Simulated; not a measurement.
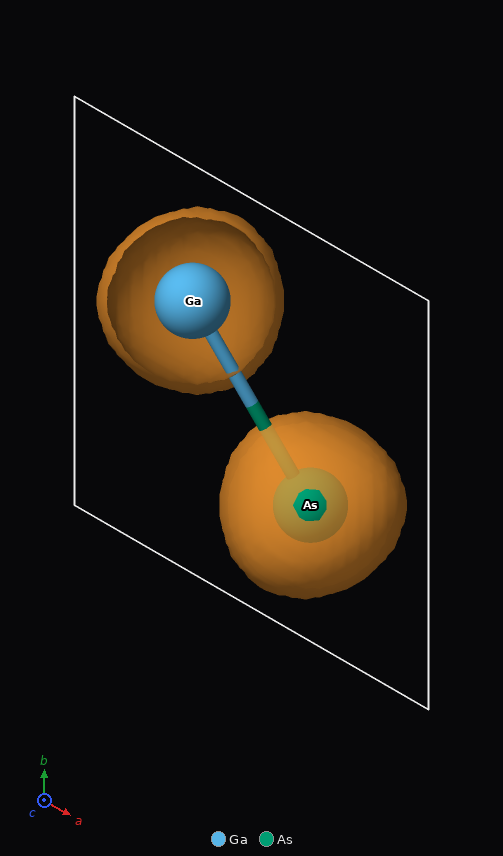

Figure. GaAs. Isosurface of the valence electron density at 1 e/Å³ (orange), seen along the c axis. Sticks mark near contacts.

Space group P6₃mc; a structure from a database of computed crystals, not necessarily the ambient phase; computed pressure about 50 GPa in this cell.

Theory: DFT PBE, scalar-relativistic, plane waves, PAW.

In a PAW calculation such maps are meaningful between the atoms, not at the nuclei.

```
Ga As
1.0
     3.56764    0.00000    0.00000
    -1.78382    3.08966    0.00000
     0.00000    0.00000    5.98898
Ga As
2 2
Direct
  0.33333 0.66667 0.00293
  0.66667 0.33333 0.50293
  0.33333 0.66667 0.37107
  0.66667 0.33333 0.87107
```

Q: Which contacts does the surface bridge?

A: At this value the density breaks into separate islands; it holds about 70 % of the electrons treated as valence (semicore included). It bridges none of the near contacts. It is pinched off along the shortest Ga–As (2.20 Å) contacts. On the grid the lowest density along these lines, outside the cores, is 0.72 e/Å³ (Ga–As, 2.20 Å).

Q: Does the calculation make it a metal, or give it a gap?

A: It is gapped, with a Kohn–Sham gap of 0.77 eV on the k-point mesh (the band edges may lie off the mesh, which would make the gap smaller).

Cost: the run behind this (4 atoms in its input) took 2 min on one thread of Arm Neoverse V1, with a peak memory of 0.42 GiB. Command: `dft run input.yaml --threads 1 --pin off --max-ram 2560MiB --backend cpu --events-out ev --progress --plain --runs-dir out`. The host was shared, so the time is rough. The program was a development build.
